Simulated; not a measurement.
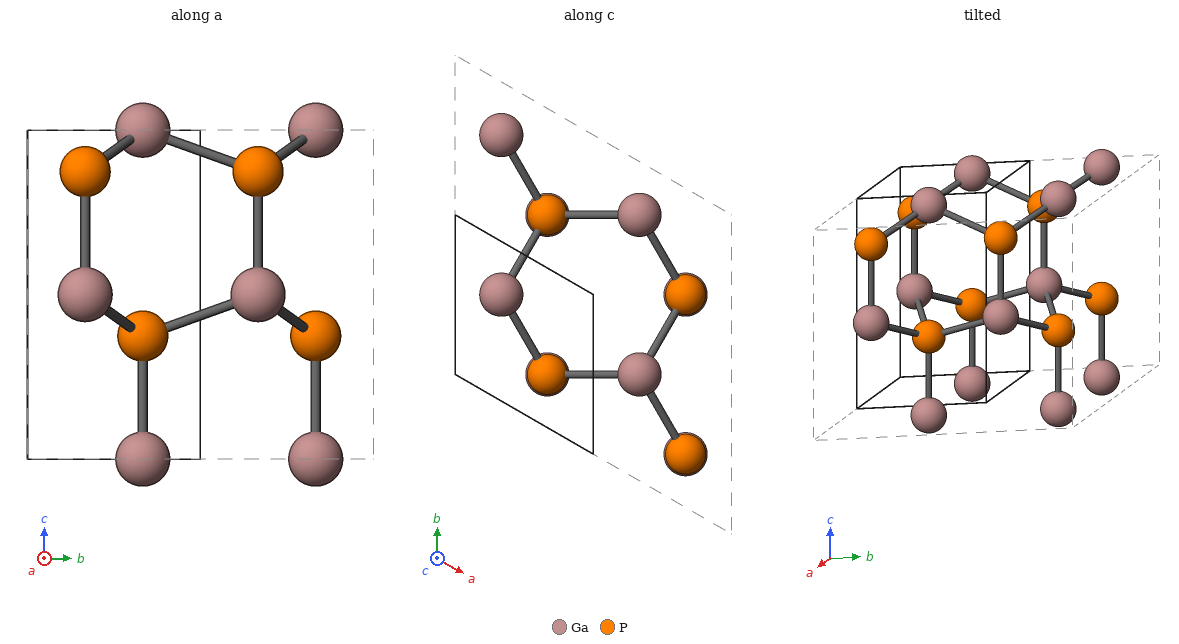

A ball-and-stick picture of a crystal structure, seen along the a axis, along the c axis and slightly off an axis. A block of 2×2×1 cells is shown, with one conventional unit cell in solid outline.

In words:

It has the composition GaP. Its lattice is primitive hexagonal, its space group P6_3mc (No. 186). The prototype is wurtzite. With Z = 2, the cell contains 2 Ga, 2 P. The Ga atoms are each bonded to four P in a tetrahedral arrangement. P is coordinated by four Ga in a tetrahedral arrangement. The bonds build a three-dimensional framework.

It derives from a structure listed in the Materials Project. Earlier steps of the study may have refined or changed the cell and positions. The program was used for an electronic-structure calculation on it.

Timing: the run behind this (4 atoms in its input, 3 SCF iterations) took 48 s (wall time) on one thread of AMD EPYC (Zen 3), with a peak memory of 0.51 GiB. The host was shared, and the program was a development build.
